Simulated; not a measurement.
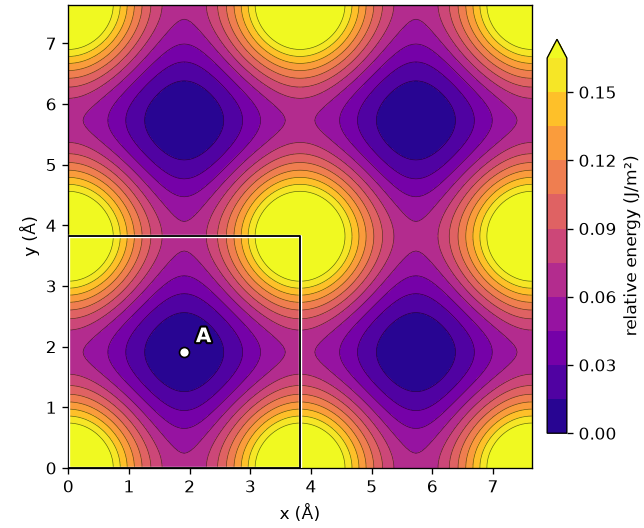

A bilayer of two SnO sheets (8 atoms in the cell). The upper layer of a bilayer is slid over the lower one; relaxed at each slide: nothing; the origin of the map has Sn5 above Sn4; the distance between the facing planes is held at 3.85 Å. Places are given modulo a cell vector. The map is drawn in real space over the plane of the slide. The grid has 8 × 8 points; 15 points were computed and 49 follow by symmetry. Energies are in J/m², from the lowest grid point. At a held distance the lowest stacking need not be the one that binds best once the distance relaxes. Level of theory: DFT PBE+D3(BJ), scalar-relativistic, plane waves, PAW. Settings: cutoff 420 eV, k-mesh 7×7×1, gaussian smearing 0.05 eV, no spin polarisation.

The picture shows filled contours, the outline of one cell of the 2 × 2 shown, one colour for all values above the top of the scale, the point A. Between grid points the surface is interpolated.

**Find the lowest pass out of the well at A.**

The easiest path leads from the well at (4/8, 4/8) of the cell vectors to its copy one period on. Its highest point lies about 0.063 J/m² above the bottom of the first well on the interpolated surface, at (0/8, 4/8) of the cell vectors. This is the barrier on the constrained surface; relaxing the other coordinates would change it.

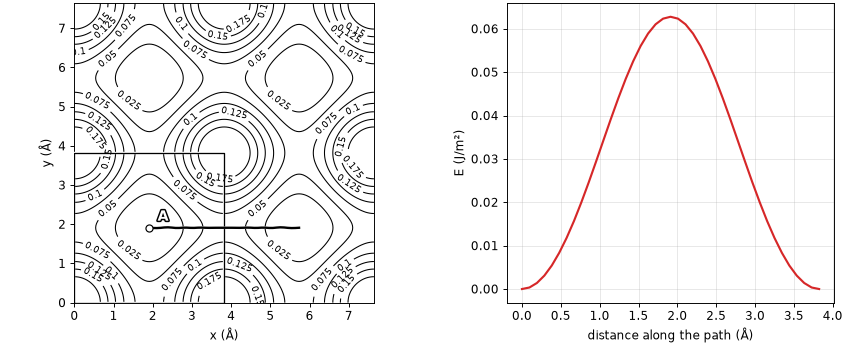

Drawn: contour lines labelled in J/m² (none above 0.175), a line along the lowest path, the outline of one cell of the 2 × 2 shown, the energy along the path at the right. Between grid points the surface is interpolated.

PAW datasets: the set soft_1.

The run behind this (8 atoms in its input) took 5 min of wall time on 2 threads of Arm Neoverse V1. The command was `dft run input.yaml --threads 2 --pin off --max-ram 6144MiB --backend cpu --events-out ev --progress --plain --runs-dir out`. The host was shared, and the program was a development build.
